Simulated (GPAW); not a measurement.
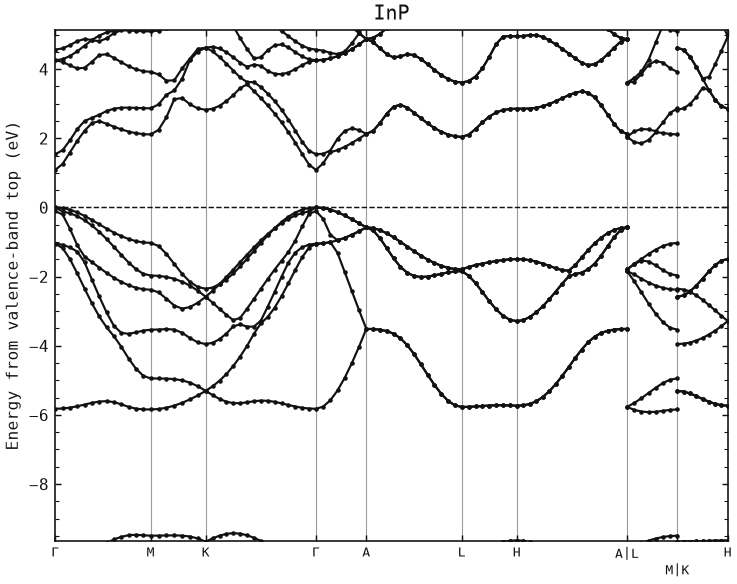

Band structure. Energies are counted from the top of the valence band.

What lattice type does the k path imply?

Answer. A hexagonal (primitive) lattice: the path Γ–M–K–Γ–A–L–H–A|L–M|K–H runs through the special points of its Brillouin zone.

System: wurtzite InP, space group P6_3mc (No. 186), 4 atoms in the cell.

```
In P
1.0
     4.16811    0.00000    0.00000
    -2.08406    3.60969    0.00000
     0.00000    0.00000    6.83999
In P
2 2
Direct
  0.33333 0.66667 0.00020
  0.66667 0.33333 0.50020
  0.33333 0.66667 0.37480
  0.66667 0.33333 0.87480
```

Method: r2SCAN, GPAW PAW data sets (gpaw-data 1.2.1), no spin polarisation, no spin-orbit coupling, 6×6×3 k mesh, 600 eV cutoff, Fermi-Dirac smearing of 0.05 eV (GPAW).

Is there a gap? Give its size, its kind and where the band edges lie.

Answer. A semiconductor. The gap along this path is 1.08 eV and direct: both edges lie at Γ.

How much do the top valence band and the lowest conduction band disperse along the path?

Answer. The top valence band spans 2.4 eV and the lowest conduction band 2.5 eV.

The PAW data sets were made with another functional. Spin-orbit coupling is left out, which matters for In. LDA, GGA and most meta-GGA functionals understate gaps. The usual form of InP is zincblende.

Timing: the r2SCAN band structure behind this (4 atoms in its input) took 12 min (wall time) on one thread of Arm Neoverse V1. The host was shared with other jobs.
